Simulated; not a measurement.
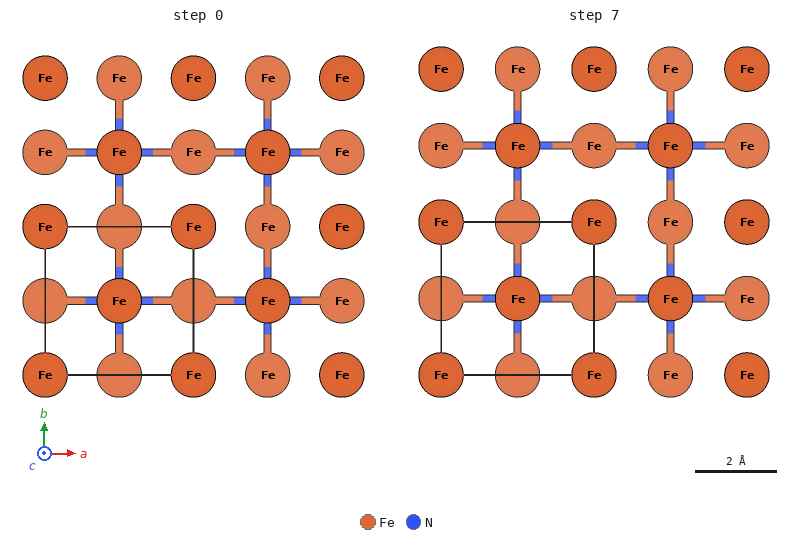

The structure of crystalline Fe4N (set up in Pm-3m) before (left) and after (right) a relaxation, at one scale.

A ball-and-stick model of the cell of the calculation, repeated 2 × 2 × 1 with one cell outlined, seen along the c axis.

Case: ferromagnetic.

Computed with DFT PBE, scalar-relativistic, plane waves, PAW. Set-up: plane-wave cutoff 420 eV; k-point mesh 10 × 10 × 10; occupations gaussian; smearing width 0.1 eV; collinear spin; cell and atoms relaxed; force threshold 0.01 eV/Å; at most 60 steps.

### Describe what moved and what it gained.

The energy falls by 41.4 meV per atom in 5 accepted moves (7 points after the start). All forces vanish by symmetry, so only the cell relaxes. Pressure: 13.76 GPa at the start and 0.02 GPa at the end. The SCF was repeated twice at an unchanged geometry on a basis and grid sized afresh for the cell, which shifted the energy by 3.0 meV per atom at most. No atom moves by more than 0.005 Å relative to the cell. Cell: a = b = c 3.674 → 3.786 Å (+3.1 %). Volume +9.5 %. Among the contacts that change: Fe–Fe 2.598 → 2.677 Å, Fe–N 1.837 → 1.893 Å. The space group stays Pm-3m (No. 221).

Cost: the PBE cell relaxation behind this (5 atoms in its input) needed 3 min of wall time on one thread of AMD EPYC 7R43 (Zen 3), with a peak memory of 0.55 GiB. The command was `dft run input.yaml --threads 1 --pin off --max-ram 2560MiB --backend cpu --events-out ev --progress --plain --runs-dir out`. The host was shared, and the program was a development build.
